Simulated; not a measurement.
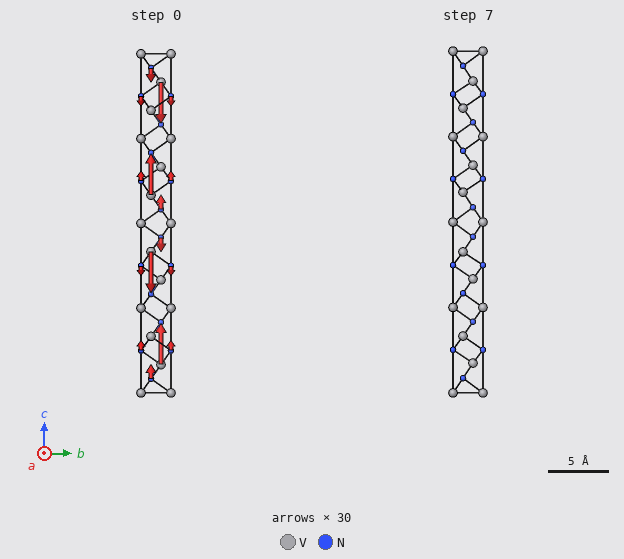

The structure of an interface cell of composition VN before (left) and after (right) a relaxation, at one scale. The red arrows give the displacements (the part carried along by the change of the cell is left out), magnified 30 times.

Style: ball-and-stick. Shown: the cell of the calculation, along the a axis.

Case: symmetric tilt boundary Sigma 3 (1 1 1), mirror on a plane, shift [0, 0].

Level of theory: DFT PBE, scalar-relativistic, plane waves, PAW.

Input
```yaml
crystal:
  lattice:
    - [2.9108647683, 0.0, 0.0]
    - [-1.4554323841, 2.5208828363, 0.0]
    - [0.0, 0.0, 28.5205335701]
  atoms:
    - { symbol: V, position: [0.0, 0.0, 0.0] }
    - { symbol: "N", position: [1.0, 1.0, 0.125] }
    - { symbol: V, position: [0.3333333333, 0.6666666667, 0.0833333333] }
    - { symbol: "N", position: [0.6666666667, 0.3333333333, 0.0416666667] }
    - { symbol: V, position: [0.6666666667, 0.3333333333, 0.1666666667] }
    - { symbol: "N", position: [0.3333333333, 0.6666666667, 0.2083333333] }
    - { symbol: V, position: [1.0, 1.0, 0.25] }
    - { symbol: "N", position: [1.0, 1.0, 0.375] }
    - { symbol: V, position: [0.3333333333, 0.6666666667, 0.3333333333] }
    - { symbol: "N", position: [0.6666666667, 0.3333333333, 0.2916666667] }
    - { symbol: V, position: [0.6666666667, 0.3333333333, 0.4166666667] }
    - { symbol: "N", position: [0.3333333333, 0.6666666667, 0.4583333333] }
    - { symbol: "N", position: [1.0, 1.0, 0.875] }
    - { symbol: V, position: [0.3333333333, 0.6666666667, 0.9166666667] }
    - { symbol: "N", position: [0.6666666667, 0.3333333333, 0.9583333333] }
    - { symbol: V, position: [0.6666666667, 0.3333333333, 0.8333333333] }
    - { symbol: "N", position: [0.3333333333, 0.6666666667, 0.7916666667] }
    - { symbol: V, position: [1.0, 1.0, 0.75] }
    - { symbol: "N", position: [1.0, 1.0, 0.625] }
    - { symbol: V, position: [0.3333333333, 0.6666666667, 0.6666666667] }
    - { symbol: "N", position: [0.6666666667, 0.3333333333, 0.7083333333] }
    - { symbol: V, position: [0.6666666667, 0.3333333333, 0.5833333333] }
    - { symbol: "N", position: [0.3333333333, 0.6666666667, 0.5416666667] }
    - { symbol: V, position: [1.0, 1.0, 0.5] }
basis:
  ecutwfc: 420
kpoints:
  mp_grid: { grid: [12, 12, 2] }
hamiltonian:
  xc: pbe
scf:
  occupations: { method: gaussian, width: 0.1 }
output:
  forces: true
  stress: true
  eigenvalues: true
  populations: true
  write_density: true
  write_potential: true
  elf: true
  volumetric_format: npy
relax:
  adjacent_minimum: "off"
  f_tol: 0.02
  max_steps: 60
  cell: { fix: [a, b, alpha, beta, gamma], stress_tol: 0.1 }
```

Command:
```bash
dft run input.yaml --threads 2 --pin off --max-ram 5120MiB --backend cpu --events-out ev --progress --plain --runs-dir out
```

### What changed between the two?

The energy falls by 0.310 eV per cell of the calculation in 5 accepted moves (7 points after the start). Largest force component: 1.1 eV/Å at the start, 0.00054 eV/Å at the end. Pressure: −0.13 GPa at the start and −2.44 GPa at the end. The SCF was repeated twice at an unchanged geometry on a basis and grid sized afresh for the cell, which shifted the energy by 6.5 meV per cell of the calculation at most. The largest moves relative to the cell, 0.12 Å, are those of V3, V11, V14 and V22. V22 goes along +c. Largest moves by element: V 0.12 Å, N 0.04 Å. The volume changes by +0.8 %, with a = b unchanged at 2.911 Å, c 28.521 → 28.747 Å (+0.8 %). Near-neighbour distances that change, for instance: V11–V24 2.911 → 3.024 Å, V14–V16 2.911 → 2.826 Å, V11–N12 2.058 → 2.109 Å, N13–V14 2.058 → 2.014 Å. Bond angles that change, for instance: N13–V14–N15 180.0° → 176.3°, V3–N4–V3 90.0° → 87.3°, N15–V14–N15 90.0° → 87.3°.

Timing: a run of the PBE cell relaxation behind this (24 atoms in its input) took 3.4 min of wall time on 2 threads of Intel Xeon 6975P-C (Granite Rapids), with a peak memory of 1.2 GiB. The host was shared with other jobs. The program was a development build.
